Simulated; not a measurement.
**VO2 (P4_2/mnm): which electronic and magnetic state is lowest**

Which start takes VO2 (P4_2/mnm) lowest in energy?

Method: DFT PBE+U (U_eff = 3.2 eV on V 3d), scalar-relativistic, plane waves, PAW.

1 further run of the same task is left out (it didn't finish). Runs told in other sessions of the task aren't counted.

### 1 The structure to begin with

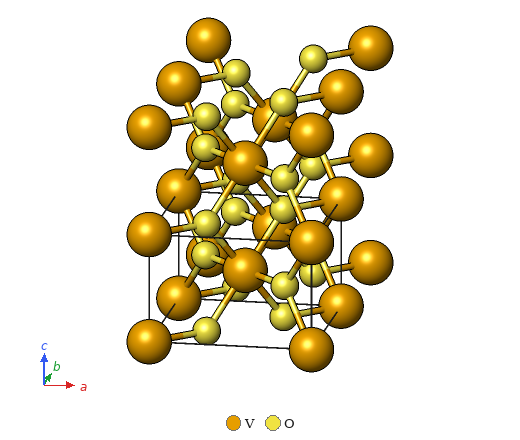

Start, viewed slightly off an axis; vanadium amber, oxygen yellow. 1×2×2 cells are drawn. Atoms on the faces are drawn again on the opposite ones.

Coordinates:

```xyz
6
Lattice="4.4826 0.0000 0.0000 0.0000 4.4826 0.0000 0.0000 0.0000 3.0247" Properties=species:S:1:pos:R:3 pbc="T T T"
V     0.0000    0.0000    0.0000
V     2.2413    2.2413    1.5123
O     1.3398    1.3398    0.0000
O     0.9015    3.5812    1.5123
O     3.1428    3.1428    0.0000
O     3.5812    0.9015    1.5123
```

An earlier run at PBE+U (U_eff = 3.2 eV on V 3d) left this cell at 10.130 Å³/atom and 0.01 GPa (6×6×6 mesh), gap on the mesh 0.88 eV, spin moments in the atoms' spheres V 0.86; O -0.06 μB.

### 2 Carried from the relaxation

input.yaml reads:

```yaml
crystal:
  lattice:
    - [4.4826366646, 0.0, 0.0]
    - [0.0, 4.4826366646, 3.7e-09]
    - [0.0, -2.5e-09, 3.02469475]
  atoms:
    - { symbol: V, position: [0.0, 0.0, 0.0], spin: 0.95 }
    - { symbol: V, position: [0.5, 0.5, 0.5], spin: 0.95 }
    - { symbol: O, position: [0.2988967628, 0.2988967628, 0.0] }
    - { symbol: O, position: [0.2011032372, 0.7988967628, 0.5] }
    - { symbol: O, position: [0.7011032372, 0.7011032372, 0.0] }
    - { symbol: O, position: [0.7988967628, 0.2011032372, 0.5] }
basis:
  ecutwfc: 420
  ecutrho_ratio: 4
kpoints:
  mp_grid: { grid: [4, 4, 6] }
hamiltonian:
  xc: pbe
  hubbard: { sites: [{ species: V, l: d, u_eff: 3.25 }] }
scf:
  occupations: { method: gaussian, width: 0.05 }
  lower_state_search: "off"
output:
  forces: true
  stress: true
  eigenvalues: true
  populations: true
  hubbard: { sites: [{ species: V, l: d }] }
magnetization:
  spin_polarized: true
checkpoint:
  read: start.run
  write: ck
  compress: false
  write_wavefunctions: false
  write_every: 100000
```

It reads its starting density from start.run, saved by an earlier run on this cell.

On the command line:

```console
$ dft run input.yaml --threads 4 --pin off --max-ram 7168MiB --backend cpu --events-out ev --progress --plain --runs-dir out
```

Log, cut to the lines that bear on the results:

```text
Warning: RAYON_NUM_THREADS=4 ignored (pool sized by the plan → 4); use --threads N
V: projections on atomic orbitals take those of the free atom [Ne] 3s2 3p6 3d3 4s2, of charge +0.00 (hamiltonian.pseudopotentials.projection_atoms); the dataset's partial waves leave at most 5.8e-7 of an orbital's norm unspanned inside its sphere
O: projections on atomic orbitals take those of the free atom [He] 2s2 2p4, of charge +0.00 (hamiltonian.pseudopotentials.projection_atoms); the dataset's partial waves leave at most 1.9e-8 of an orbital's norm unspanned inside its sphere
[...]
Pseudopotentials: kind: paw
Pseudopotential: V, paw, valence charge 13, recommended cutoff 420 eV (normal), V.paw
[...]
  V0 d_3D: site group D2h (mmm)
  V0 d_3D up     Tr n = 2.1067  λ = 0.199 0.235 0.305 0.384 0.984  [xz 0.50 B2g(1.00) | x2-y2 1.00 B1g(1.00) | xz 0.50 B3g(1.00) | xy 0.70 Ag(1.00) | z2 0.70 Ag(1.00)]
  V0 d_3D dn     Tr n = 0.9880  λ = 0.077 0.152 0.171 0.280 0.308  [z2 0.70 Ag(1.00) | xz 0.50 B2g(1.00) | x2-y2 1.00 B1g(1.00) | xz 0.50 B3g(1.00) | xy 0.70 Ag(1.00)]
  V1 d_3D: site group D2h (mmm)
  V1 d_3D up     Tr n = 2.1067  λ = 0.199 0.235 0.305 0.384 0.984  [xz 0.50 B2g(1.00) | x2-y2 1.00 B1g(1.00) | xz 0.50 B3g(1.00) | xy 0.70 Ag(1.00) | z2 0.70 Ag(1.00)]
  V1 d_3D dn     Tr n = 0.9880  λ = 0.077 0.152 0.171 0.280 0.308  [z2 0.70 Ag(1.00) | xz 0.50 B2g(1.00) | x2-y2 1.00 B1g(1.00) | xz 0.50 B3g(1.00) | xy 0.70 Ag(1.00)]
  Tr n, λ and their labels are of the run-group-symmetrised matrices; stabiliser: 16 of 32 elements of G0×{1,Θ} (closed), max defect 1.4e-15 at τ = 6.6e-4
```

Wall time 2.1 s (4 threads of Arm Neoverse V2, shared host); peak memory 0.44 GiB.

Read off: volume 10.130 Å³/atom, pressure 0.01 GPa, mesh gap 0.88 eV, spin moments in the atoms' spheres V 0.86; O -0.06 μB.

How the shells are filled (orbitals counted by the eigenvalues of the occupation matrices):

| shell | channel | electrons | over 0.8 | 0.2 to 0.8 | under 0.2 |
| --- | --- | --- | --- | --- | --- |
| V 3d (atom 1) | up | 2.11 | 1 | 3 | 1 |
| V 3d (atom 1) | down | 0.99 | 0 | 2 | 3 |

### 3 From atoms, symmetry kept, no search for lower states

input.yaml: that of step 2 with these lines changed.

```diff
@@ -31,7 +31 @@
   spin_polarized: true
-checkpoint:
-  read: start.run
-  write: ck
-  compress: false
-  write_wavefunctions: false
-  write_every: 100000
```

On the command line:

```console
$ dft run input.yaml --threads 4 --pin off --max-ram 7168MiB --backend cpu --events-out ev --progress --plain --runs-dir out
```

Log, cut to the lines that bear on the results:

```text
Warning: RAYON_NUM_THREADS=4 ignored (pool sized by the plan → 4); use --threads N
V: projections on atomic orbitals take those of the free atom [Ne] 3s2 3p6 3d3 4s2, of charge +0.00 (hamiltonian.pseudopotentials.projection_atoms); the dataset's partial waves leave at most 5.8e-7 of an orbital's norm unspanned inside its sphere
[...]
  V1 d_3D: site group D2h (mmm)
  V1 d_3D up     Tr n = 2.1067  λ = 0.199 0.235 0.305 0.384 0.984  [xz 0.50 B2g(1.00) | x2-y2 1.00 B1g(1.00) | xz 0.50 B3g(1.00) | xy 0.70 Ag(1.00) | z2 0.70 Ag(1.00)]
  V1 d_3D dn     Tr n = 0.9880  λ = 0.077 0.152 0.171 0.280 0.308  [z2 0.70 Ag(1.00) | xz 0.50 B2g(1.00) | x2-y2 1.00 B1g(1.00) | xz 0.50 B3g(1.00) | xy 0.70 Ag(1.00)]
  Tr n, λ and their labels are of the run-group-symmetrised matrices; stabiliser: 16 of 32 elements of G0×{1,Θ} (closed), max defect 1.3e-15 at τ = 3.1e-3
```

Wall time 3.2 s (4 threads of Arm Neoverse V2, shared host); peak memory 0.44 GiB.

This gives: volume 10.130 Å³/atom, pressure 0.01 GPa, mesh gap 0.88 eV, spin moments in the atoms' spheres V 0.86; O -0.06 μB.

The shells' filling, with natural orbitals sorted by occupation:

```
        shell  channel  electrons  over 0.8  0.2 to 0.8  under 0.2
V 3d (atom 1)       up       2.11         1           3          1
V 3d (atom 1)     down       0.99         0           2          3
```

### 4 From atoms, default search

input.yaml: that of step 3 with these lines changed.

```diff
@@ -22,3 +22,2 @@
   occupations: { method: gaussian, width: 0.05 }
-  lower_state_search: "off"
 output:
```

On the command line:

```console
$ dft run input.yaml --threads 4 --pin off --max-ram 7168MiB --backend cpu --events-out ev --progress --plain --runs-dir out
```

Log, cut to the lines that bear on the results:

```text
Warning: RAYON_NUM_THREADS=4 ignored (pool sized by the plan → 4); use --threads N
V: projections on atomic orbitals take those of the free atom [Ne] 3s2 3p6 3d3 4s2, of charge +0.00 (hamiltonian.pseudopotentials.projection_atoms); the dataset's partial waves leave at most 5.8e-7 of an orbital's norm unspanned inside its sphere
[...]
  V1 d_3D: site group D2h (mmm)
  V1 d_3D up     Tr n = 2.1067  λ = 0.199 0.235 0.305 0.384 0.984  [xz 0.50 B2g(1.00) | x2-y2 1.00 B1g(1.00) | xz 0.50 B3g(1.00) | xy 0.70 Ag(1.00) | z2 0.70 Ag(1.00)]
  V1 d_3D dn     Tr n = 0.9880  λ = 0.077 0.152 0.171 0.280 0.308  [z2 0.70 Ag(1.00) | xz 0.50 B2g(1.00) | x2-y2 1.00 B1g(1.00) | xz 0.50 B3g(1.00) | xy 0.70 Ag(1.00)]
  Tr n, λ and their labels are of the run-group-symmetrised matrices; stabiliser: 16 of 32 elements of G0×{1,Θ} (closed), max defect 1.4e-15 at τ = 3.1e-3
```

It took 14 s on 4 threads of Arm Neoverse V2, shared host; peak memory 0.74 GiB.

This gives: volume 10.130 Å³/atom, pressure 0.01 GPa, gap on the mesh 0.88 eV, spin moments in the atoms' spheres V 0.86; O -0.06 μB.

The shells' filling, with natural orbitals sorted by occupation:

```
        shell  channel  electrons  over 0.8  0.2 to 0.8  under 0.2
V 3d (atom 1)       up       2.11         1           3          1
V 3d (atom 1)     down       0.99         0           2          3
```

### 5 From atoms, wider search

input.yaml: that of step 4 with these lines changed.

```diff
@@ -22,2 +22,3 @@
   occupations: { method: gaussian, width: 0.05 }
+  lower_state_search: standard
 output:
```

On the command line:

```console
$ dft run input.yaml --threads 4 --pin off --max-ram 7168MiB --backend cpu --events-out ev --progress --plain --runs-dir out
```

Log, cut to the lines that bear on the results:

```text
Warning: RAYON_NUM_THREADS=4 ignored (pool sized by the plan → 4); use --threads N
V: projections on atomic orbitals take those of the free atom [Ne] 3s2 3p6 3d3 4s2, of charge +0.00 (hamiltonian.pseudopotentials.projection_atoms); the dataset's partial waves leave at most 5.8e-7 of an orbital's norm unspanned inside its sphere
[...]
  V1 d_3D: site group D2h (mmm)
  V1 d_3D up     Tr n = 2.1067  λ = 0.199 0.235 0.305 0.384 0.984  [xz 0.50 B2g(1.00) | x2-y2 1.00 B1g(1.00) | xz 0.50 B3g(1.00) | xy 0.70 Ag(1.00) | z2 0.70 Ag(1.00)]
  V1 d_3D dn     Tr n = 0.9880  λ = 0.077 0.152 0.171 0.280 0.308  [z2 0.70 Ag(1.00) | xz 0.50 B2g(1.00) | x2-y2 1.00 B1g(1.00) | xz 0.50 B3g(1.00) | xy 0.70 Ag(1.00)]
  Tr n, λ and their labels are of the run-group-symmetrised matrices; stabiliser: 16 of 32 elements of G0×{1,Θ} (closed), max defect 1.4e-15 at τ = 3.1e-3
```

Run time: 15 s. Hardware: 4 threads of Arm Neoverse V2, shared host; peak memory 0.74 GiB.

This gives: volume 10.130 Å³/atom, pressure 0.01 GPa, gap on the mesh 0.88 eV, spin moments in the atoms' spheres V 0.86; O -0.06 μB.

The shells' filling, with natural orbitals sorted by occupation:

```csv
shell,channel,electrons,over 0.8,0.2 to 0.8,under 0.2
V 3d (atom 1),up,2.11,1,3,1
V 3d (atom 1),down,0.99,0,2,3
```

### 6 The starts side by side

Energies have the smearing extrapolated to zero.

| start | above the lowest (meV/atom) | gap (eV) | pressure (GPa) | moments in spheres (μB) |
| --- | --- | --- | --- | --- |
| carried from the relaxation | 0.0 | 0.88 | 0.01 | V 0.86; O -0.06 |
| from atoms, symmetry kept, no search for lower states | 0.0 | 0.88 | 0.01 | V 0.86; O -0.06 |
| from atoms, default search | 0.0 | 0.88 | 0.01 | V 0.86; O -0.06 |
| from atoms, wider search | 0.0 | 0.88 | 0.01 | V 0.86; O -0.06 |

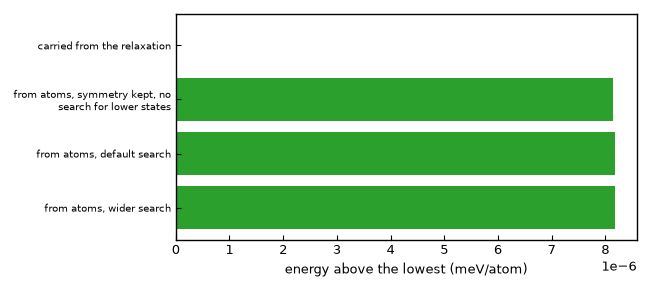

Energy of each start above the lowest.

### 7 No spin polarisation

input.yaml: that of step 5 with these lines changed.

```diff
@@ -6,4 +6,4 @@
   atoms:
-    - { symbol: V, position: [0.0, 0.0, 0.0], spin: 0.95 }
-    - { symbol: V, position: [0.5, 0.5, 0.5], spin: 0.95 }
+    - { symbol: V, position: [0.0, 0.0, 0.0] }
+    - { symbol: V, position: [0.5, 0.5, 0.5] }
     - { symbol: O, position: [0.2988967628, 0.2988967628, 0.0] }
@@ -16,3 +16,3 @@
 kpoints:
-  mp_grid: { grid: [4, 4, 6] }
+  mp_grid: { grid: [6, 6, 6] }
 hamiltonian:
@@ -22,3 +22,2 @@
   occupations: { method: gaussian, width: 0.05 }
-  lower_state_search: standard
 output:
@@ -29,3 +28 @@
   hubbard: { sites: [{ species: V, l: d }] }
-magnetization:
-  spin_polarized: true
```

On the command line:

```console
$ dft run input.yaml --threads 4 --pin off --max-ram 7168MiB --backend cpu --events-out ev --progress --plain --runs-dir out
```

Log:

```text
Warning: RAYON_NUM_THREADS=4 ignored (pool sized by the plan → 4); use --threads N
V: projections on atomic orbitals take those of the free atom [Ne] 3s2 3p6 3d3 4s2, of charge +0.00 (hamiltonian.pseudopotentials.projection_atoms); the dataset's partial waves leave at most 5.8e-7 of an orbital's norm unspanned inside its sphere
O: projections on atomic orbitals take those of the free atom [He] 2s2 2p4, of charge +0.00 (hamiltonian.pseudopotentials.projection_atoms); the dataset's partial waves leave at most 1.9e-8 of an orbital's norm unspanned inside its sphere
Engine: dft, aarch64-unknown-linux-gnu
Pseudopotentials: kind: paw
Pseudopotential: V, paw, valence charge 13, recommended cutoff 420 eV (normal), V.paw
Pseudopotential: O, paw, valence charge 6, recommended cutoff 420 eV (normal), O.paw
Functional definition: PBE
  parameter kappa = 0.804
  parameter beta = 0.06672455060314922
  exchange = pbe_x(kappa = kappa, mu = beta*pi^2/3)
  correlation = pbe_c(beta = beta)
Crystal: 6 atoms, lattice volume = 60.778 Å³
Basis set: ecut = 420 eV, 1195 PW (Γ), exchange–correlation on 60×60×48 points (8 copies of the dense FFT grid, shifted against one another)
Bands: 31, of which v1, the nominal top of the filled ones, is band 25 counted from 1 (24 counted from 0)
Symmetry: 16 space group operations
Space group: P42/mnm (ITA 136), of the structure as read, at distance tolerance 3.9e-5 Å
k-points: 40 of 216
Non-local potential: V, projectors of the file, l = 0: 3, l = 1: 2, l = 2: 3, l = 3: 1
Non-local potential: O, projectors of the file, l = 0: 2, l = 1: 2, l = 2: 1
PAW form: soft (Blöchl's): semilocal exchange-correlation on the pseudo side does not see the compensation charge
PAW one-centre angular grid: V, 590 points (default); XC on 64 Gauss nodes
PAW one-centre angular grid: O, 110 points (default); XC on 64 Gauss nodes
Initial density: superposition of atomic densities (chi_scale 0.1, normalization cell, long waves of neutral atoms under a Hubbard term (reshape's long-wave potential 0.00 eV rms, cloud 2.19 Å wide))
Initial wavefunctions: pseudopotential atomic-orbital guess
Functional: x = pbe(κ = 0.804, μ = 0.2195149727645171), c = pbe(β = 0.06672455060314922)
iter 1 solved again at ethr=2.67e-3 eV; its pass at ethr=3.10e-3 eV (dr2=1.33e0 eV) is discarded
SCF iter   1: F=—  HF=-8091.103598 eV  |F-HF|=—  |Δ(HF+E_count)|=         —  Δρ=5.02e-2  dr2=1.34e0  ethr=2.67e-3  ⟨swp⟩=1.0  Hψ=5778  notcnv=0
preconditioner: auto → Kerker (q_TF=auto, 2.641 Å⁻¹)  [metal: Δε(μ)=0.008 eV  Ē_g=8.749 eV  σ=0.050 eV  W_gap=0.09  n_scr=18 (ndim 8)  ℏωp=27.8 eV  f_vac=0.000  D(μ)=10.37/eV (n_scr^D=176)]
SCF iter   2: F=—  HF=-8091.091386 eV  |F-HF|=—  |Δ(HF+E_count)|=   1.22e-2  Δρ=3.41e-2  dr2=5.75e-1  ethr=2.67e-3  ⟨swp⟩=2.0  Hψ=1967  notcnv=0
SCF iter   3: F=—  HF=-8091.122768 eV  |F-HF|=—  |Δ(HF+E_count)|=   3.14e-2  Δρ=2.29e-2  dr2=2.93e-1  ethr=1.15e-3  ⟨swp⟩=2.0  Hψ=1866  notcnv=0  defer=14
SCF iter   4: F=—  HF=-8091.150741 eV  |F-HF|=—  |Δ(HF+E_count)|=   2.80e-2  Δρ=8.10e-3  dr2=2.33e-2  ethr=5.85e-4  ⟨swp⟩=2.3  Hψ=2043  notcnv=0  defer=20
SCF iter   5: F=—  HF=-8091.188066 eV  |F-HF|=—  |Δ(HF+E_count)|=   3.73e-2  Δρ=5.56e-3  dr2=8.55e-3  ethr=4.66e-5  ⟨swp⟩=2.0  Hψ=2500  notcnv=0  defer=29
SCF iter   6: F=—  HF=-8091.202096 eV  |F-HF|=—  |Δ(HF+E_count)|=   1.40e-2  Δρ=2.55e-3  dr2=2.37e-3  ethr=1.71e-5  ⟨swp⟩=2.0  Hψ=2402  notcnv=0  defer=29
SCF iter   7: F=—  HF=-8091.203372 eV  |F-HF|=—  |Δ(HF+E_count)|=   1.28e-3  Δρ=1.82e-3  dr2=1.02e-3  ethr=4.74e-6  ⟨swp⟩=2.3  Hψ=2032  notcnv=0  defer=31
SCF iter   8: F=—  HF=-8091.205114 eV  |F-HF|=—  |Δ(HF+E_count)|=   1.74e-3  Δρ=1.35e-3  dr2=8.36e-4  ethr=2.04e-6  ⟨swp⟩=2.0  Hψ=2352  notcnv=0  defer=31
SCF iter   9: F=—  HF=-8091.205362 eV  |F-HF|=—  |Δ(HF+E_count)|=   2.48e-4  Δρ=4.03e-4  dr2=5.05e-5  ethr=1.67e-6  ⟨swp⟩=2.0  Hψ=2166  notcnv=0  defer=31
SCF iter  10: F=—  HF=-8091.205401 eV  |F-HF|=—  |Δ(HF+E_count)|=   3.87e-5  Δρ=1.72e-4  dr2=1.15e-5  ethr=1.01e-7  ⟨swp⟩=2.0  Hψ=2229  notcnv=0  defer=31
SCF iter  11: F=—  HF=-8091.205408 eV  |F-HF|=—  |Δ(HF+E_count)|=   7.04e-6  Δρ=6.19e-5  dr2=1.25e-6  ethr=2.30e-8  ⟨swp⟩=2.0  Hψ=2220  notcnv=0  defer=31
SCF iter  12: F=-8091.205409 eV  HF=-8091.205409 eV  |F-HF|=4.48e-8  |Δ(HF+E_count)|=   8.98e-7  Δρ=1.66e-5  dr2=6.88e-8  ethr=2.00e-10  ⟨swp⟩=6.2  Hψ=5563  notcnv=0
SCF 1 converged in 12 iterations: F = -8091.205409 eV  dr2 = 6.88e-8
SCF converged after 12 iterations
Free energy (F): -8091.205409 eV
Harris-Foulkes:  -8091.205409 eV  (|F-HF|=4.48e-8)
Internal energy: -8091.200187 eV  (E = F + TS)
E sigma→0 (E₀):  -8091.202798 eV
Entropy (-TS):   -0.005222 eV (-0.870 meV/atom)
Fermi energy:    11.043831 eV
--- Per-component energies (eV) ---
  E_band       = -462.656370
  E_kinetic    = 1365.328025
  E_local      = -3554.605506  (includes V_loc(G=0)·N_el)
  E_nonlocal   = 89.719640
  E_hartree    = 1431.562325
  E_xc         = -554.414948
  E_vxc        = -705.156486  (∫ρ·V_xc dr)
  E_hubbard    = 6.526178  (on-site DFT+U / exact-exchange correction)
  E_vhub       = 2.707437  (the Hubbard potential's part of the band-sum identity)
  E_paw        = -2849.045035  (= ΣΔE_a)
  E_vpaw       = -523.780778  (= ΣTr[D̂ρ^β])
  E_aug_tail   = 0.010390  (compensation charges beyond the density's cutoff)
  E_ewald      = -4026.281255
  E_smearing   = -0.005222  (= −TS)
  E_closure    = -0.000000  (closes the sum)
  Σ components = -8091.205409   (vs F -8091.205409, Δ=0.00e0)
--- Forces (eV/Å), atoms counted from 1 ---
  atom   1  V      0.00000000    -0.00000000     0.00000000
  atom   2  V      0.00000000     0.00000000     0.00000000
  atom   3  O      0.86651740     0.86651740     0.00000000
  atom   4  O     -0.86651740     0.86651740     0.00000000
  atom   5  O     -0.86651740    -0.86651740    -0.00000000
  atom   6  O      0.86651740    -0.86651740    -0.00000000
  max |Σ_I F_I| component: 5.55e-16 eV/Å
--- Stress (GPa, compression-positive) ---
        1.443100       0.000000       0.000000
       -0.000000       1.443100       0.000000
        0.000000       0.000000     -17.874869
  P = ⅓ Tr σ = -4.9962 GPa (-49.962 kbar)
--- Band table (eV; the first three rows and the last of 40) ---
  k-point 0: bands = ["-55.3988", "-55.3888", "-29.4296", "-29.4070", "-29.2092", "-29.2092", "-28.8526", "-28.8526", "-9.1844", "-7.6546", "-7.2380", "-7.2380", "3.3416", "4.0098", "4.1795", "5.3842", "5.3842", "6.6436", "6.6436", "6.7723", "8.4638", "8.9081", "8.9081", "9.4089", "10.4387", "10.8685", "10.8685", "11.1192", "11.1321", "12.6865", "13.2710"]
  k-point 1: bands = ["-55.3945", "-55.3862", "-29.4751", "-29.4563", "-29.1986", "-29.1986", "-28.8500", "-28.8500", "-8.9589", "-7.5985", "-7.2923", "-7.2923", "3.6425", "4.1913", "4.4764", "5.1836", "5.1836", "6.1721", "7.0636", "7.0636", "7.5736", "8.3058", "8.3058", "9.0699", "10.4837", "11.2598", "11.3022", "11.3022", "11.5450", "12.5219", "13.6002"]
  k-point 2: bands = ["-55.3847", "-55.3804", "-29.5651", "-29.5554", "-29.1774", "-29.1774", "-28.8450", "-28.8450", "-8.4064", "-7.5744", "-7.4042", "-7.4042", "4.3049", "4.5113", "5.1947", "5.1947", "5.3031", "5.3258", "6.2184", "7.1014", "7.1014", "7.7004", "7.7004", "7.9931", "10.8441", "11.5075", "11.9397", "11.9397", "11.9673", "12.0667", "13.7564"]
  k-point 39: bands = ["-55.3783", "-55.3783", "-29.6070", "-29.6070", "-29.1676", "-29.1676", "-28.8437", "-28.8437", "-7.6859", "-7.6859", "-7.5799", "-7.5799", "4.1922", "4.1922", "4.3171", "4.3171", "5.7547", "5.7547", "6.4948", "6.4948", "7.7806", "7.7806", "8.7159", "8.7159", "11.0902", "11.0902", "11.6594", "11.6594", "11.9114", "11.9114", "13.6410"]
Occupation matrices written to <dir>
--- Löwdin populations: 6 sites ---
  site symbol       q [e]
     0      V     11.5647
     1      V     11.5647
     2      O      6.6747
     3      O      6.6747
     4      O      6.6747
     5      O      6.6747
  spilling = 0.003431 (of n_electrons = 50.000000)
--- Occupation matrices: 2 shells (run DFT+U table (all-electron-ortho-atomic); ε = 2.00e-2, under-converged) ---
  V0 d_3D: site group D2h (mmm)
  V0 d_3D -      Tr n = 1.5916  λ = 0.110 0.298 0.326 0.350 0.508  [z2 0.68 Ag(1.00) | xy 0.68 Ag(1.00) | xz 0.50 B3g(1.00) | xz 0.50 B2g(1.00) | x2-y2 1.00 B1g(1.00)]
  V1 d_3D: site group D2h (mmm)
  V1 d_3D -      Tr n = 1.5916  λ = 0.110 0.298 0.326 0.350 0.508  [z2 0.68 Ag(1.00) | xy 0.68 Ag(1.00) | xz 0.50 B3g(1.00) | xz 0.50 B2g(1.00) | x2-y2 1.00 B1g(1.00)]
  Tr n, λ and their labels are of the run-group-symmetrised matrices; stabiliser: 32 of 32 elements of G0×{1,Θ} (closed), max defect 9.3e-16 at τ = 5.9e-3
```

It took 2.3 s on 4 threads of Arm Neoverse V2, shared host; peak memory 0.43 GiB.

Result: volume 10.130 Å³/atom, pressure -5.00 GPa, no gap.

(Continued in part 2 of 4.)
